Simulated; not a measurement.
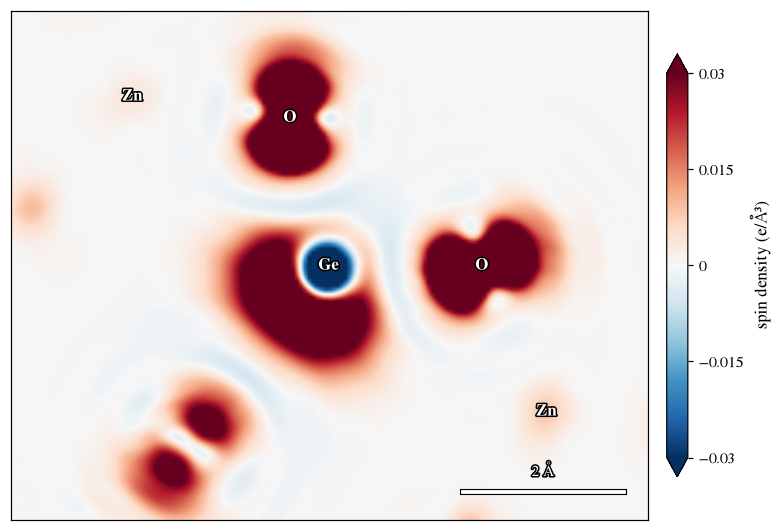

The picture shows: Ge on a zinc site in ZnO (64-site supercell, charge +1 at the neutral defect's positions). Spin density (up less down): a map on a plane through the defect site (centre) and two of its neighbours; periodic copies of the defect may show near the edges.

Host space group P4_2/mnm; k mesh 2×2×2, Gaussian smearing of 0.05 eV; spin-polarised; the charge is compensated by a uniform background, with no correction for the cell's size. The Ge atom has relaxed 0.4 Å away from where it was put; distances are from its end position. The host cell comes from a database of computed structures, not from a measurement. Periodic copies of the defect are only 8.5 Å apart, so its states may overlap. The defect started at one place with small seeded moments; other sites and spin states weren't tried.

The calculation used DFT PBE, scalar-relativistic, plane waves, PAW.

In a PAW calculation such maps are meaningful between the atoms, not at the nuclei.

What does the spin density show?

Answer. The supercell carries 0.9 μB, not a whole number, so levels are partly filled under the smearing. The unpaired spin is localised: about 65 % of it stands above the even share that like atoms far from the site hold, and about 45 % lies on the four atoms within 2.0 Å of the site, out of 64. The largest shares are on the Ge atom at the site (25 %), one O atom 2.9 Å from the site (20 %) and two O atoms 1.9 Å from the site (20 % together). Shares are sums over atomic cells sized by the Bader volumes, so neighbours' cells catch the tails of the central atom's orbitals, and their own moments can be near zero or opposite. The cell has no gap at its Fermi level, so the moment rests on partly filled levels; PBE's spreading of carriers and the small cell can cause this, and an isolated defect may keep a whole moment.

Run times: 6.4 min (charged defect) and 38 s (perfect supercell), on 8 threads of Arm Neoverse N1, with other jobs on the host.
